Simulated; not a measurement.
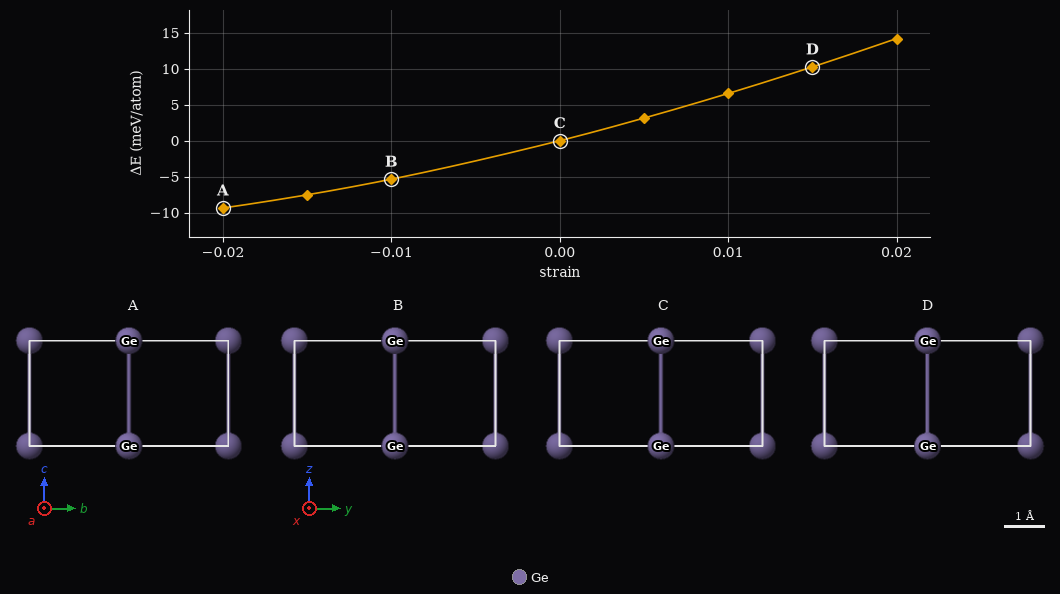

A scan of crystalline Ge (Cmmm): the cell is strained along y alone, with the atoms kept at their fractional coordinates. x, y and z are the Cartesian axes of the input. The lettered frames are marked on the plot. A ball-and-stick model of the conventional cell (2 times the calculation's cell), seen along the a axis. Lengths and directions refer to the drawn axes.

These are results of an electronic-structure code, DFT PBEsol, scalar-relativistic, plane waves, PAW, not measurements. Set-up: plane-wave cutoff 420 eV; k-point mesh 20 × 20 × 18; occupations gaussian; smearing width 0.15 eV; no spin polarisation. Energies (free energies at the smearing named) are counted from the cell as listed in its source, which wasn't relaxed.

> Read off the main features of the energy profile.

The lowest computed point lies at the strain −0.02 (−9.4 meV/atom). The energy is still falling at the end of the range, so the minimum along this coordinate lies there or beyond. The unrelaxed reference is under a pressure of −4.1 GPa, which tilts the curve. The distortion keeps the space group Cmmm. At the strain −0.02 the cell of the drawing goes b 5.201 → 5.097 Å.

Time and hardware: 8 of the runs behind this (PBEsol single point) needed 11 to 19 s of wall time each (median 11 s), on one thread of Arm Neoverse V1 (where recorded). Some hosts were shared, so the times are rough. The program was a development build.
